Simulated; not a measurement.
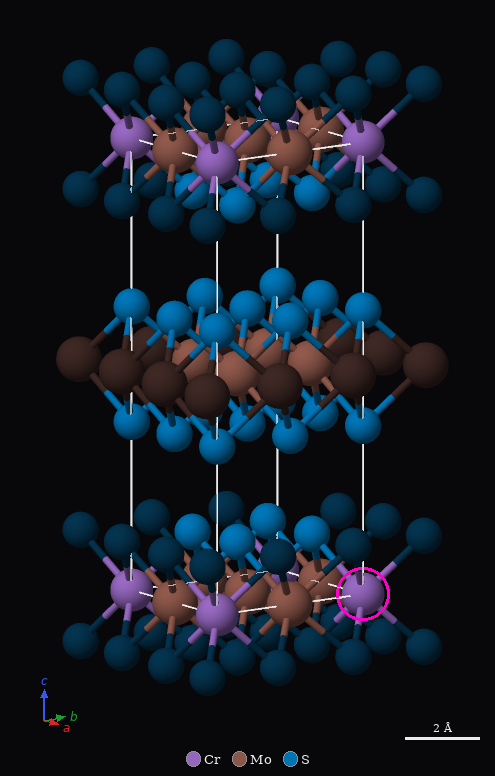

Crystal structure, ball-and-stick style, seen slightly off an axis. One simulation cell is outlined, and atoms on its boundary appear in each equivalent place. Neighbours across the faces are drawn wherever a bond reaches them, in fainter colours.

The composition is CrMo$_{7}$S$_{16}$.

### What is the coordination of Mo?

Six S in a trigonal prismatic arrangement at about 2.4 Å. Some metal-metal contacts may not be counted.

### Describe the circled atom and its bonds.

It is the only chromium atom in the cell, bonded to six S in a trigonal prismatic arrangement at about 2.3 Å.

### Does the bonding give isolated units, chains, sheets or a framework?

The contacts within bonding distance build CrMo3S8 and MoS2 layers parallel to (001).

Its origin is a structure as deposited in the Crystallography Open Database, repeated into a supercell with a point defect put in. The atoms were relaxed in a fixed cell with the program, DFT, PBE, plane-wave PAW, scalar-relativistic.

The run behind this (24 atoms in its input) took 3.2 min (wall time) on 4 threads of Intel Xeon Platinum 8259CL (Skylake/Cascade Lake), with a peak memory of 2.1 GiB. The host was shared, and the program was a development build.
